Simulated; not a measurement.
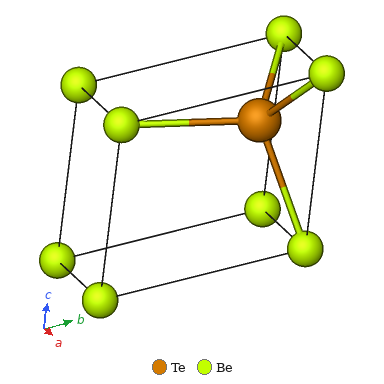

System: BeTe, space group F-43m (No. 216). The picture shows the cell.

Structure:
```yaml
crystal:
  lattice:
    - [0.00000, 2.77000, 2.77000]
    - [2.77000, 0.00000, 2.77000]
    - [2.77000, 2.77000, 0.00000]
  atoms:
    - { symbol: Te, position: [0.75000, 0.75000, 0.75000] }
    - { symbol: Be, position: [0.00000, 0.00000, 0.00000] }
```

How it was computed, with an electronic-structure code: plane-wave DFT, no spin polarisation; elastic constants in Voigt order on the axes of the given cell. Level: LDA.

k mesh 6×6×6; occupations fixed; potentials built-in PAW; wave cutoff 420 eV; density cutoff 1680 eV; program settings xc grid level 1.

Predict the Young's modulus as a function of direction in the xy, xz and yz planes.

Over all directions E runs from 82 to 127 GPa, a ratio of 1.56. E is 82 GPa along x, y and z alike, and 127 GPa along the body diagonal x + y + z. The Hill averages are K = 66 GPa and G = 44 GPa; K/G = 1.51.

Stiffness matrix C (GPa), Voigt order:
|  | xx | yy | zz | yz | xz | xy |
| --- | --- | --- | --- | --- | --- | --- |
| xx | 108.1 | 44.8 | 44.8 | 0.0 | 0.0 | 0.0 |
| yy | 44.8 | 108.1 | 44.8 | 0.0 | 0.0 | 0.0 |
| zz | 44.8 | 44.8 | 108.1 | 0.0 | 0.0 | 0.0 |
| yz | 0.0 | 0.0 | 0.0 | 54.1 | 0.0 | 0.0 |
| xz | 0.0 | 0.0 | 0.0 | 0.0 | 54.1 | 0.0 |
| xy | 0.0 | 0.0 | 0.0 | 0.0 | 0.0 | 54.1 |

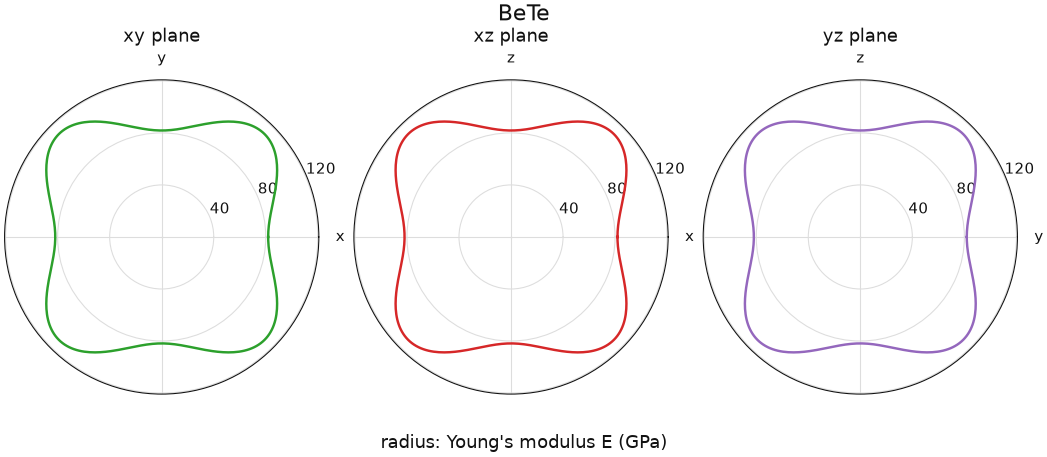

The LDA elastic-constant run behind this (2 atoms in its input) took 19 s on 2 threads of Intel Xeon at 2.5 GHz (Skylake/Cascade Lake), with a peak memory of 0.37 GiB. The command was `dft run input.yaml --threads 2 --pin off --max-ram 5632MiB --backend cpu --events-out ev --progress --plain --runs-dir out`. The host was shared with other jobs. The program was a development build.
